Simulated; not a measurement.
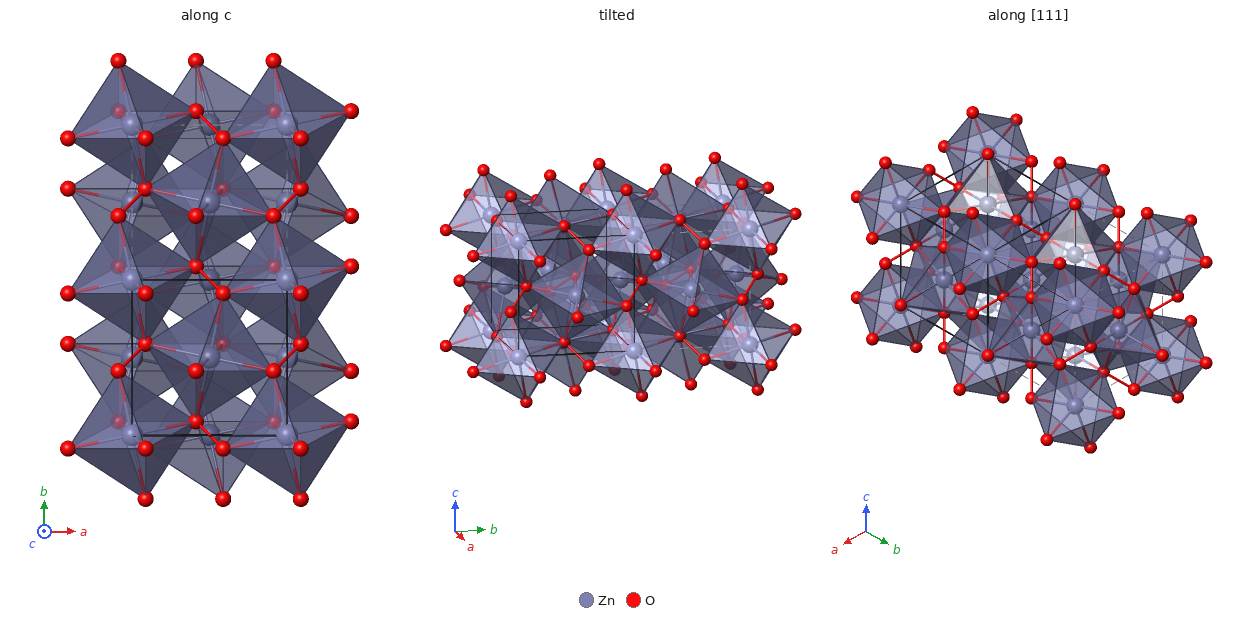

View along the c axis, slightly off an axis and along [111], drawn as a polyhedral model. A block of 1×2×1 cells is shown, with one conventional unit cell in solid outline. Some atoms of the next cells are drawn as well. Cell: a = 4.873 Å, b = 4.873 Å, c = 4.873 Å, α = 90.00°, β = 90.00°, γ = 90.00°.

It has the composition ZnO2. Symmetry: Pa-3 (No. 205), primitive cubic lattice. Among the common structure types it is pyrite. The cell has 12 atoms, namely 4 Zn, 8 O. Counting atoms within bonding range gives coordination numbers of Zn 6 and O 4.

The cell started as a structure listed in the Materials Project. Earlier steps of the study, as a rule a relaxation of our own, may have changed the cell and positions, so they can lie some per cent off the listed ones. It went into a calculation with the program.

Time and hardware: the r2SCAN single point behind this (12 atoms in its input) took 8.3 s of wall time on 2 threads of virtual AMD Turin (Zen 5), with a peak memory of 0.69 GiB. The host was shared, and the program was a development build.
